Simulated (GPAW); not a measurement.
# LiHPd (P4/mmm) in GPAW: band structure with LDA

Aim: the band structure of LiHPd with LDA.

Program: GPAW 26.7.0. These are calculated values, not measurements. Logs are shortened: lines on timing, memory, paths and dates and some standing lists are left out, and cuts for length are marked. The log counts tension as positive stress, the text compression.

## Step 1: The structure

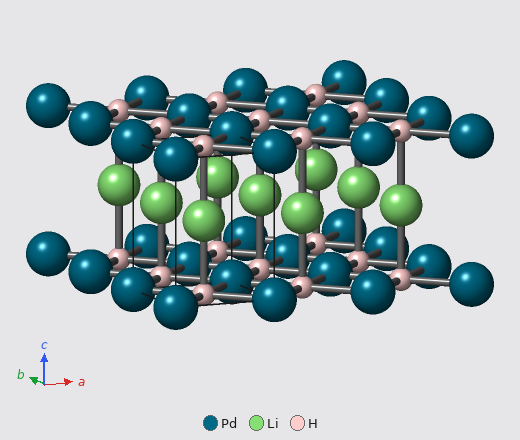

The structure, seen slightly off an axis (palladium blue, lithium green, hydrogen pink).

The cell comes from a database or a generator and needn't be the stable form of this composition.

## Step 2: Band structure, LDA, non-collinear spin, zero start, spin-orbit coupling

run.py

```python
from ase.dft.bandgap import bandgap
from ase.io import write
from ase.spacegroup import crystal
from ase.parallel import parprint
from gpaw import GPAW, PW

# Pd 1a
# Li 1d
# H 1c
atoms = crystal(['Pd', 'Li', 'H'],
                basis=[[0.0, 0.0, 0.0],
                       [0.5, 0.5, 0.5],
                       [0.5, 0.5, 0.0]],
                spacegroup=123, setting=1,  # P4/mmm
                cellpar=[2.7794667, 2.7794667, 3.90431543, 90.0, 90.0, 90.0],
                primitive_cell=True)

calc = GPAW(mode=PW(800),
            xc='LDA',
            kpts={'size': (4, 4, 3), 'gamma': True},
            occupations={'name': 'fermi-dirac', 'width': 0.05},
            magmoms=[[0.0, 0.0, 0.0], [0.0, 0.0, 0.0], [0.0, 0.0, 0.0]],
            soc=True,
            symmetry='off',
            nbands=34,
            convergence={'density': 1e-05, 'energy': 1e-05},
            maxiter=150,
            txt='gpaw.txt')
atoms.calc = calc
energy = atoms.get_potential_energy()
forces = atoms.get_forces()
calc.write('gs.gpw')
write('result.traj', atoms)
parprint(f'Energy: {energy:.6f} eV')
parprint('Forces (eV/A):')
parprint(forces.round(4))
parprint('Moments:')
parprint(calc.get_non_collinear_magnetic_moments().round(3))
parprint('Fermi level:', round(calc.get_fermi_level(), 4), 'eV')
parprint(f'Gap: {bandgap(calc)[0]:.4f} eV, direct: {bandgap(calc, direct=True)[0]:.4f} eV')

path = atoms.cell.bandpath('GXMGZRAZ,XR,MA', npoints=100, eps=1e-4)
bs_calc = calc.fixed_density(kpts=path, symmetry='off', nbands=54,
                             convergence={'bands': 'CBM+6.0', 'eigenstates': 1e-6}, txt='bands.txt')
bs = bs_calc.band_structure()
bs.write('bs.json')
parprint(f'Gap on the path: {bandgap(bs_calc)[0]:.4f} eV')
```

Potentials or basis: the program's PAW data sets (release 1.2.1) made for this functional, pw.

Command:

```console
$ OMP_NUM_THREADS=1 mpirun -n 4 gpaw python run.py
```

gpaw.txt:

```text
__  _  _
 | _ |_)|_||  |
 |__||  | ||/\| - 26.7.0

Input parameters:
  mode=PW(ecut=800.0),
  convergence={'density': 1e-05, 'energy': 1e-05},
  kpts=MonkhorstPack(size=(4, 4, 3), gamma=True),
  magmoms=array([[0., 0., 0.],
         [0., 0., 0.],
         [0., 0., 0.]]),
  maxiter=150,
  nbands=34,
  occupations=Occupations(name='fermi-dirac', width=0.05),
  soc=True,
  symmetry=Symmetry(point_group=False, time_reversal=False),
  xc=XC(name='LDA')

Diagonalizing LCAO Hamiltonian
Converting LCAO to pw mode
   .------.
  /|      |
 * |      |
 | |      |
 | | Li   |
 | .------.
 |/  H   /
 Pd-----*

Atoms  # Å, Bohr magnetons
|   | symbol |        x |        y |        z |    initial magnetic moments |
|---|--------|----------|----------|----------|-----------------------------|
| 0 |     Pd | 0.000000 | 0.000000 | 0.000000 | ( 0.0000,  0.0000,  0.0000) |
| 1 |     Li | 1.389733 | 1.389733 | 1.952158 | ( 0.0000,  0.0000,  0.0000) |
| 2 |      H | 1.389733 | 1.389733 | 0.000000 | ( 0.0000,  0.0000,  0.0000) |

Unit cell  # Å
| periodic |        x |        y |        z |  lengths |    angles |
|----------|----------|----------|----------|----------|-----------|
|      yes | 2.779467 | 0.000000 | 0.000000 | 2.779467 | 90.000000 |
|      yes | 0.000000 | 2.779467 | 0.000000 | 2.779467 | 90.000000 |
|      yes | 0.000000 | 0.000000 | 3.904315 | 3.904315 | 90.000000 |

Number of symmetries: 1
Symmetry operations  # r_c * U_cc + t_c -> r_c
|   | kind |            matrix            |
|---|------|------------------------------|
| 0 |  E   |  1, 0, 0,  0, 1, 0,  0, 0, 1 |

BZ-sampling:
  Number of BZ points: 48
  Number of IBZ points: 48

  Monkhorst-Pack size: [4, 4, 3]
  Monkhorst-Pack shift: [0.125, 0.125, 0.0]

K-points  # in reciprocal-cell coordinates
|     |                                coordinates |     weight |
|-----|--------------------------------------------|------------|
|   0 | ( -0.25000000,  -0.25000000,  -0.33333333) | 0.02083333 |
|   1 | ( -0.25000000,  -0.25000000,   0.00000000) | 0.02083333 |
|   2 | ( -0.25000000,  -0.25000000,   0.33333333) | 0.02083333 |
|   3 | ( -0.25000000,   0.00000000,  -0.33333333) | 0.02083333 |
|   4 | ( -0.25000000,   0.00000000,   0.00000000) | 0.02083333 |
|   5 | ( -0.25000000,   0.00000000,   0.33333333) | 0.02083333 |
|   6 | ( -0.25000000,   0.25000000,  -0.33333333) | 0.02083333 |
|   7 | ( -0.25000000,   0.25000000,   0.00000000) | 0.02083333 |
|   8 | ( -0.25000000,   0.25000000,   0.33333333) | 0.02083333 |
|   9 | ( -0.25000000,   0.50000000,  -0.33333333) | 0.02083333 |
| ... |                                            |            |
|  47 | (  0.50000000,   0.50000000,   0.33333333) | 0.02083333 |

Plane wave coefficients: 1572
Cutoff: 800.0 eV

Spin-components: 4 (non-collinear spins)
Bands:           68
Projectors:      12
Spin-degeneracy: 1
Datatype:        complex128

Parallelization:
  kpt:    4
  domain: 1
  band:   1

Density:
  Valence electrons: 18.0
  Components: 4
  Grid points: [20 20 27]
  Charge: 0.0  # |e|

Potential:
  Grid points: [20 20 27]

species:
  Pd:
    name:    Palladium
    Z:       46.0
    valence: 16
    core:    30
    charge:  0.0  # [|e|]
    compensation charges:
      type: gauss
      rc: 0.38  # [Å]
      lmax: 2
    cutoffs:
      filter: 2.38  # [Å]
      core: 2.28  # [Å]
    projectors
    | kind |    occ | energy [eV] | rcut [Å] |
    |------|--------|-------------|----------|
    |   5s |  0.000 |      -3.604 |    1.228 |
    |   4p |  6.000 |     -51.371 |    1.360 |
    |   5p |  0.000 |      -0.356 |    1.360 |
    |   4d | 10.000 |      -4.308 |    1.228 |
    |    s |        |      23.607 |    1.228 |
    |    d |        |      22.904 |    1.228 |

    Using partial waves for Pd as LCAO basis

  Li:
    name:    Lithium
    Z:       3.0
    valence: 1
    core:    2
    charge:  0.0  # [|e|]
    compensation charges:
      type: gauss
      rc: 0.33  # [Å]
      lmax: 2
    cutoffs:
      filter: 1.91  # [Å]
      core: 2.55  # [Å]
    projectors
    | kind |    occ | energy [eV] | rcut [Å] |
    |------|--------|-------------|----------|
    |   2s |  1.000 |      -2.874 |    1.058 |
    |   2p |  0.000 |      -1.126 |    1.058 |
    |    s |        |      24.338 |    1.058 |

    Using partial waves for Li as LCAO basis

  H:
    name:    Hydrogen
    Z:       1.0
    valence: 1
    core:    0
    charge:  0.0  # [|e|]
    compensation charges:
      type: gauss
      rc: 0.15  # [Å]
      lmax: 2
    cutoffs:
      filter: 0.85  # [Å]
      core: 0.53  # [Å]
    projectors
    | kind |    occ | energy [eV] | rcut [Å] |
    |------|--------|-------------|----------|
    |   1s |  1.000 |      -6.353 |    0.476 |
    |    s |        |      20.858 |    0.476 |
    |    p |        |       0.000 |    0.476 |

    Using partial waves for H as LCAO basis

Reference energy: -137309.815852  # eV

eigensolver:
  PPCG
  Converge bands: occupied
  niter=2

density mixing:
  MSR1-Mixer
  Pratt-step length: 0.05
  Maximum mixing coefficient: 0.75
  Old densities: 10
  SVD Regularization: 0.005
  Good broyden scale: 1.0
  Trust region scale: 1.0
  Backstep threshold: 4.0
  History deletion threshold: 6.0
  Fourier metric: weight=20.0, sigma=0.015

occupation numbers:
  Fermi-Dirac:
    width: 0.0500  # eV

poisson solver:
  ecut: 6400.0  # eV

xc functional:
  name: None

convergence criteria:
- Maximum integral of absolute [dens]ity change: 1e-05 electrons / valence electron
- Maximum [total energy] change in last 3 cyles: 1e-05 eV / valence electron
- Maximum integral of absolute [eigenst]ate change: 4e-08 eV^2 / valence electron
maximum number of iterations: 150

SCF iterations
|iter     | |      energy | eigst |  dens |
|---------|-|-------------|-------|-------|
|iter:   1| |  -15.293160 | +0.91 |       | +0.0,+0.0,+0.0|
|iter:   2| |  -14.587135 | -0.83 | -0.75 | +0.0,+0.0,+0.0|
|iter:   3| |  -16.197243 | -0.74 | -0.80 | -0.0,-0.0,-0.0|
|iter:   4| |  -12.233410 | -1.27 | -0.77 | -0.0,-0.0,-0.0|
|iter:   5| |  -12.101306 | -2.69 | -1.48 | -0.0,-0.0,-0.0|
|iter:   6| |  -12.090709 | -4.25 | -2.17 | -0.0,-0.0,-0.0|
|iter:   7| |  -12.089882 | -5.28 | -2.69 | -0.0,-0.0,-0.0|
|iter:   8| |  -12.089890 | -5.89 | -3.06 | -0.0,+0.0,-0.0|
|iter:   9| |  -12.089873c| -7.62c| -3.73 | -0.0,+0.0,-0.0|
|iter:  10| |  -12.089864c| -8.45c| -4.12 | -0.0,+0.0,-0.0|
|iter:  11| |  -12.089863c| -8.79c| -4.79 | -0.0,+0.0,-0.0|
|iter:  12| |  -12.089863c| -9.05c| -5.11c| -0.0,+0.0,-0.0|

Converged in 12 steps
Energy contributions relative to reference atoms: (reference = -137309.815852)

Energy contributions:
  Kinetic:           3.305572
  Coulomb:          -7.342046
  Zero:             -0.198421
  External:          0.000000
  Xc:               -7.608522
  Entropy:          -0.007883
  Spinorbit:        -0.242504
  ----------------------------
  Free energy:     -12.093805
  Extrapolated:    -12.089863

dipole moment: (-8.289395, -8.289395, -13.568186)  # |e|*Ang

Total magnetic moment: (-0.000009, 0.000001, -0.000027)

Local magnetic moments
|         x |         y |         z |
|-----------|-----------|-----------|
| -0.000001 |  0.000000 | -0.000002 |  # Pd   0
| -0.000002 |  0.000000 | -0.000005 |  # Li   1
| -0.000000 | -0.000000 | -0.000000 |  # H    2

Fermi level: 5.894
Eigenvalues  # (at kpt = [-0.250, -0.250, -0.333])
| band index |      eig [eV] | occ [0-1] |
|------------|---------------|-----------|
|          0 |       -47.789 |     1.000 |
|        ... |               |           |
|         10 |         2.420 |     1.000 |
|         11 |         2.420 |     1.000 |
|         12 |         2.774 |     1.000 |
|         13 |         2.774 |     1.000 |
|         14 |         3.037 |     1.000 |
|         15 |         3.037 |     1.000 |
[... 8 lines left out ...]
|         24 |        16.379 |     0.000 |
|         25 |        16.379 |     0.000 |
|        ... |               |           |
|         67 |        48.608 |     0.000 |

No gap
No difference between direct/indirect transitions

Forces  # eV/Ang
|        x |        y |        z |
|----------|----------|----------|
| -0.00000 | -0.00000 | -0.00001 |  # Pd   0
| -0.00000 | -0.00000 |  0.00000 |  # Li   1
| -0.00000 | -0.00000 | -0.00000 |  # H    2

# Writing to gs.gpw (mode='')
```

It took 4.3 min on 4 MPI ranks of Intel Xeon Platinum 8259CL at 2.50GHz (Skylake/Cascade Lake), shared host; peak memory 0.42 GiB.

Results:

```
Free energy             : -12.0938 eV
Band gap along the path : none (metal or under the smearing width)
Net moment              : 0.00 μB per cell
```

Levels at the corners of the path, in eV from the Fermi level:
```
point  band 15  band 16  band 17  band 18  band 19  band 20  band 21  band 22
    Γ    -2.03    -2.03    -1.54    -1.54     1.26     1.26     5.55     5.55
    X    -2.99    -2.99    -1.88    -1.88     0.98     0.98     6.55     6.55
    M    -0.58    -0.58     1.31     1.31     1.56     1.56     4.81     4.81
    Γ    -2.03    -2.03    -1.54    -1.54     1.26     1.26     5.55     5.55
    Z    -2.21    -2.21    -2.16    -2.16    -1.55    -1.55    10.31    10.31
    R    -2.17    -2.17    -1.89    -1.89    -0.26    -0.26     3.15     3.15
    A    -0.58    -0.58     4.03     4.03     4.49     4.49     4.54     4.54
    Z    -2.21    -2.21    -2.16    -2.16    -1.55    -1.55    10.31    10.31
    X    -2.99    -2.99    -1.88    -1.88     0.98     0.98     6.55     6.55
    R    -2.17    -2.17    -1.89    -1.89    -0.26    -0.26     3.15     3.15
    M    -0.58    -0.58     1.31     1.31     1.56     1.56     4.81     4.81
    A    -0.58    -0.58     4.03     4.03     4.49     4.49     4.54     4.54
```

Moments on the atoms (μB; x, y, z):
```
Pd  0.00 0.00 0.00
Li  0.00 0.00 0.00
H   0.00 0.00 0.00
```

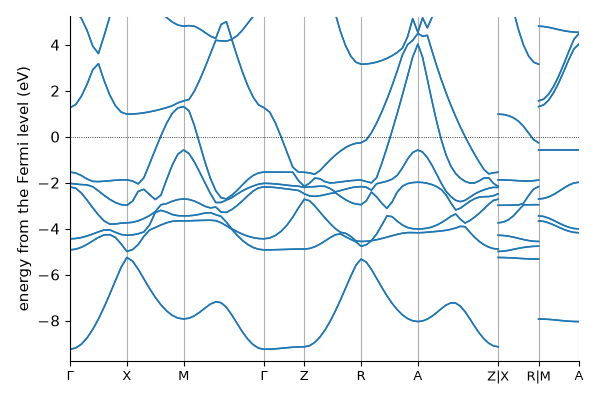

Bands along the path. Deeper bands lie below the picture.

Caveat: the k mesh is coarse (spacing up to 0.57 Å⁻¹), so the values aren't converged; this program's spin-orbit splittings come out too wide for heavy elements.
